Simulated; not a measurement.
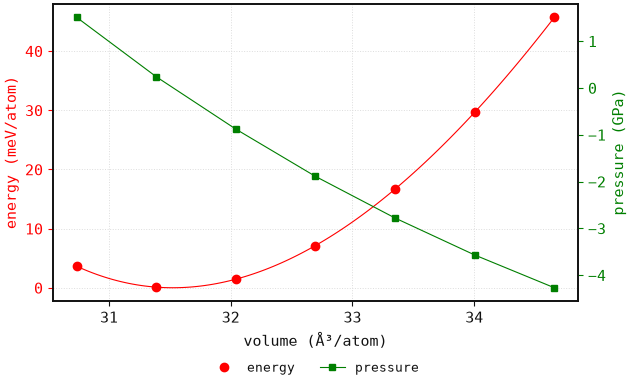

Computed with an electronic-structure code: plane-wave DFT, no spin polarisation; energies at scaled volumes of the given cell, shape and fractions fixed, counted from the fit's minimum, third-order Birch-Murnaghan fit. Level: PBEsol.

k mesh 7×7×5; occupations Fermi–Dirac; smearing width 0.05 eV; potentials built-in PAW; wave cutoff 420 eV; density cutoff 1680 eV.

Cell as given: a = 4.383 Å, b = 4.383 Å, c = 5.977 Å, α = 90.79°, β = 90.79°, γ = 58.70°; 3 atoms.

**Figure.** Energy and pressure against volume for Te, space group C2/m (No. 12).

A third-order Birch–Murnaghan fit gives V0 = 31.52 Å³/atom, B0 = 56.2 GPa and B′ = 4.7. The energy is 3.64 meV/atom at volume 30.73 Å³/atom and 45.71 meV/atom at 34.66 Å³/atom; the lowest computed point is at volume 31.39 Å³/atom (0.10 meV/atom), in a single well. The pressure falls from 1.51 GPa at volume 30.73 Å³/atom to −4.27 GPa at 34.66 Å³/atom, and changes sign near 31.53 Å³/atom.

Caveats: the atomic fractions, and in a volume scan the shape, are frozen while scaling, which makes layered, chain and framework solids too stiff.

A run of the PBEsol equation of state behind this (3 atoms in its input) took 77 s (wall time) on one thread of Intel Xeon at 2.3 GHz. The host was shared, so the time is rough. The program was a development build.
